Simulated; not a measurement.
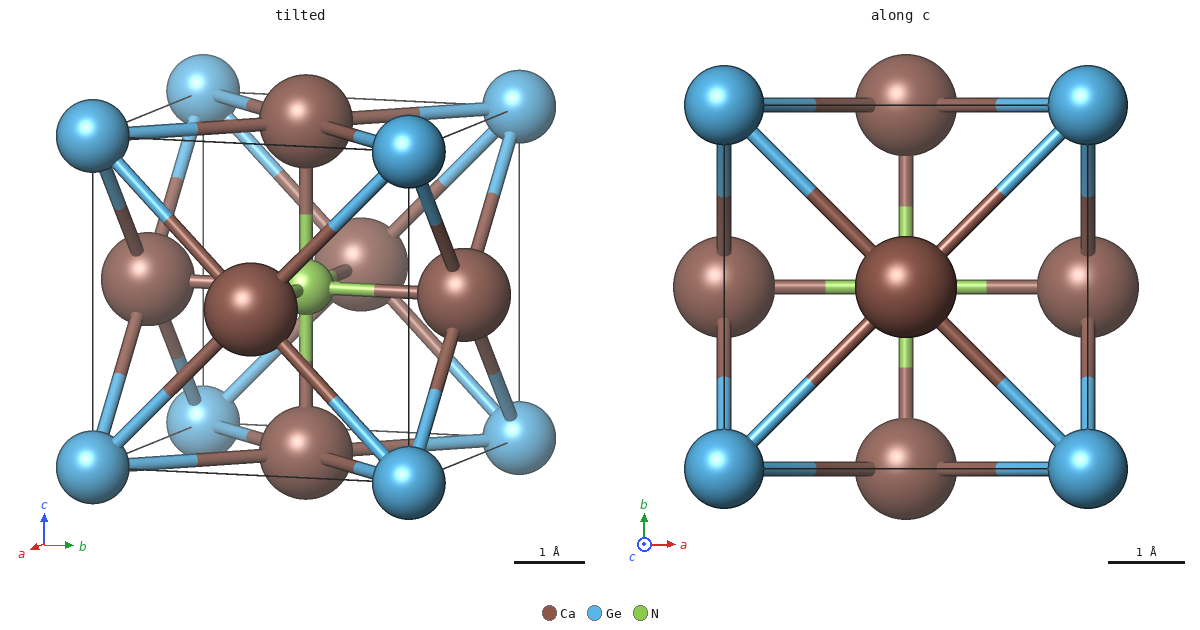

An orthographic ball-and-stick view of the structure, slightly off an axis and along the c axis. The lines enclose the conventional unit cell; boundary atoms appear with their images. Cell: a = 4.82 Å, b = 4.82 Å, c = 4.82 Å, α = 90.00°, β = 90.00°, γ = 90.00°.

Source of the structure: a structure as deposited in the Crystallography Open Database. Earlier steps of the study may have refined or changed the cell and positions. It went into a calculation with the program.

> Describe the arrangement of the atoms.

Formula: Ca₃GeN. The space group is Pm-3m (No. 221); the lattice is primitive cubic. In terms of structure types, this is cubic antiperovskite. The cell holds 5 atoms (3 Ca, 1 Ge, 1 N), Z = 1. Each Ca has four Ge and two N in a distorted octahedral arrangement (about 3.4 Å to Ge, 2.4 Å to N). The neighbours of Ge are twelve Ca in a cuboctahedral arrangement at about 3.4 Å. N is coordinated by six Ca in an octahedral arrangement at about 2.4 Å. The bonds build a three-dimensional framework.

The numbers come from DFT LDA, scalar-relativistic, plane waves, PAW, using plane-wave cutoff 420 eV, an 8×8×8 mesh of k-points, Gaussian smearing of 0.1 eV, no spin polarisation.

> Metal or not?

No gap: in this calculation bands cross the Fermi level.

> How are the electrons shared out in a Bader analysis?

Ca +1.26 e; Ge -1.87 e; N -1.90 e.

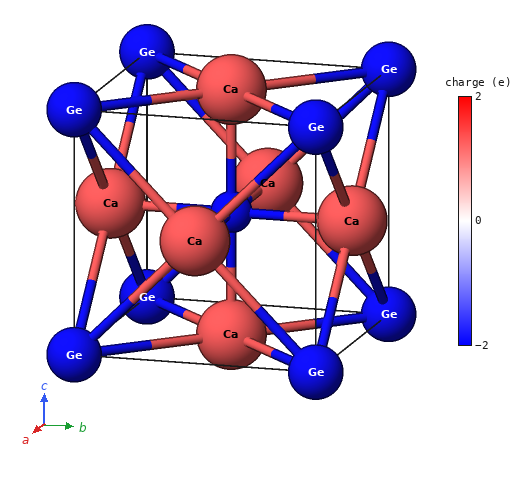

The atoms coloured by those charges. The run's cell of 5 atoms is drawn.

> Is the structure in equilibrium?

No. All forces vanish to within 0.01 eV/Å. The pressure is -4.4 GPa, so the cell would contract.

Run time: the LDA single point behind this (5 atoms in its input) took 50 s of wall time on one thread (processor not recorded). The command was `dft run input.yaml --threads 1 --pin off --max-ram 2560MiB --backend cpu --events-out ev --progress --plain --runs-dir out`. The program was a development build.
